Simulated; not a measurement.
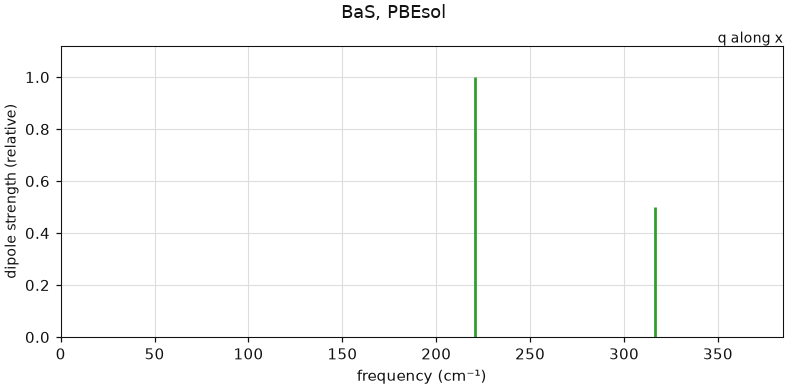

The plot gives the computed polar optical modes, transverse and longitudinal, approaching the zone centre along x for BaS, space group Fm-3m (No. 225). The spectrum is scaled to its strongest line.

Starting cell:
```yaml
crystal:
  lattice:
    - [0.00000, 2.90025, 2.90025]
    - [2.90025, 0.00000, 2.90025]
    - [2.90025, 2.90025, 0.00000]
  atoms:
    - { symbol: Ba, position: [0.00000, 0.00000, 0.00000] }
    - { symbol: S, position: [0.50000, 0.50000, 0.50000] }
```

Method: optical phonons of an insulator on the approach to the zone centre along x, y and z with the field of polar modes, imaginary frequencies are negative; plane waves with PAW datasets. Level: PBEsol, no spin polarisation.

| setting | value |
| --- | --- |
| wave cutoff | 420 eV |
| k mesh | 8×8×8 |
| occupations | fixed |
| pressure | 22 GPa |

Which of the stronger lines are transverse and which longitudinal?

The transverse (TO, twofold) lines lie at 220.8 and the longitudinal (LO) ones at 316.5 cm⁻¹, the same along x, y and z by the cubic symmetry.

Run time: the PBEsol phonon run behind this took 67 s of wall time on one thread of Arm Neoverse N1. Command: `dft run input.yaml --threads 1 --pin off --max-ram 1228MiB --backend cpu --events-out ev --progress --plain --runs-dir out`. The host was shared, and the program was a development build.
